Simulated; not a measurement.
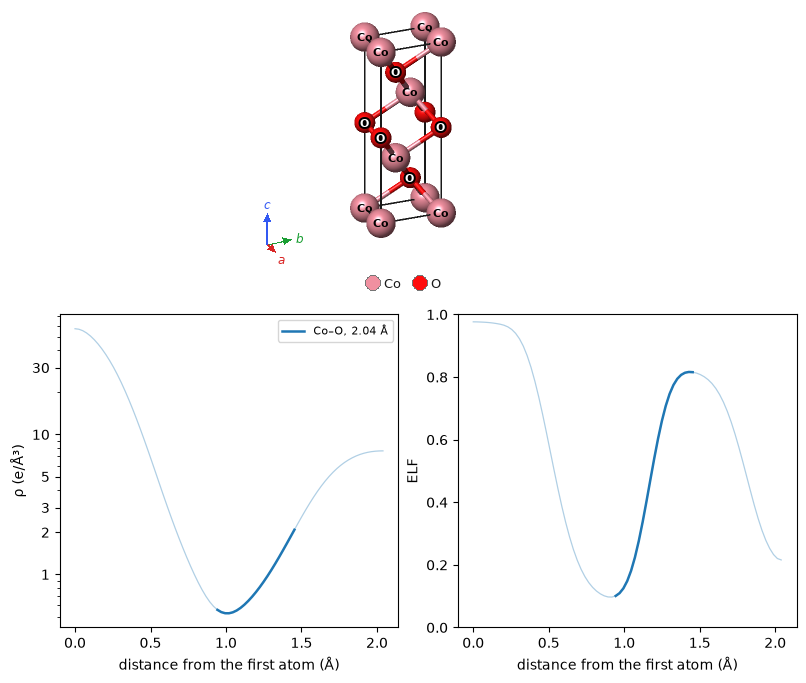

CoO. Valence charge density (pseudo) and ELF along straight lines between neighbouring atoms. Thin, pale parts lie inside the atomic spheres. The structure is drawn too.

Space group R-3m; a structure from a database of computed crystals, not necessarily the ambient phase; spin-polarised.

Method: DFT LDA, scalar-relativistic, plane waves, PAW.

In a PAW calculation such maps are meaningful between the atoms, not at the nuclei.

### What can be read from the curves?

Co–O (2.04 Å): the density is about 0.53 e/Å³ at the midpoint; the ELF peaks at about 0.80 in the valence shell of O, 0.6 Å from its nucleus, and is about 0.15 at the midpoint; no shared electron pair shows on this line.

Timing: the LDA cell relaxation behind this (2 atoms in its input) needed 8.1 min of wall time on one thread of Arm Neoverse N1, with a peak memory of 0.64 GiB. The host was shared, so the time is rough. The program was a development build.
